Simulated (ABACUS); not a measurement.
System: CSO, space group Cm (No. 8), 3 atoms in the primitive cell.

Space group Cm (No. 8). a = 5.201 Å, b = 7.256 Å, c = 4.245 Å, α = 90.00°, β = 102.67°, γ = 90.00°
| atom | site | symmetry | x | y | z |
| --- | --- | --- | --- | --- | --- |
| S | 2a | m | 0.6883 | 0.0000 | 0.0015 |
| O | 2a | m | 0.2163 | 0.0000 | 0.5636 |
| C | 2a | m | 0.4196 | 0.0000 | 0.7517 |

Computed with ABACUS: LDA, GBRV ultrasoft 1.5 LDA, no spin polarisation, no spin-orbit coupling, 544 eV cutoff, Fermi-Dirac smearing of 0.05 eV.

What does the calculation give for the electronic structure? The path is Γ–Y–F–H–Z–I–F1|H1–Y1–X–Γ–N|M–Γ.

The bands leave a gap. The gap along this path is 4.77 eV and indirect, from the valence-band top at M to the conduction-band bottom between Γ and Y; the smallest direct gap is 4.86 eV, between Γ and N. At X the lowest conduction band lies only 0.06 eV higher. At Z the top valence band lies only 0.02 eV lower. The top valence level at M is a single band, not degenerate (spin aside). The top valence band spans 0.5 eV and the lowest conduction band 0.8 eV. The direct gaps are 5.16 eV at H, 4.93 eV at Γ and 5.54 eV at Y1.

The density is read from an earlier self-consistent run, whose mesh may be coarse. LDA, GGA and most meta-GGA functionals understate gaps. The cell comes from a database of computed structures, and whether it is the stable form of this composition wasn't checked. In reduced coordinates of the cell that was run, Y is (0.378, 0.378, −0.546), F is (0.436, 0.436, −0.477), H is (0.321, 0.321, 0.385), Z is (0, 0, 0.5), I is (0.5, −0.5, 0.5), F1 is (0.564, −0.436, 0.477), H1 is (0.679, −0.321, −0.385), Y1 is (0.622, −0.378, −0.454), X is (0.5, −0.5, 0), N is (0.5, 0, −0.5) and M is (0.5, 0, 0).

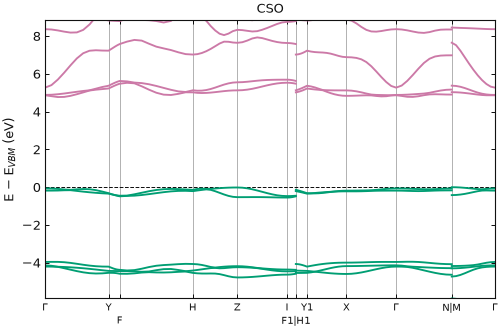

Band structure. Energies are counted from the top of the valence band.

A run of the ABACUS calculation behind this (3 atoms in its input, one SCF iteration) took 19 s of wall time on 4 MPI ranks of AMD EPYC 7R43 (Zen 3). Launch command: `OMP_NUM_THREADS=1 mpirun -np 4 abacus > log`. The host was shared with other jobs, which can slow a run.
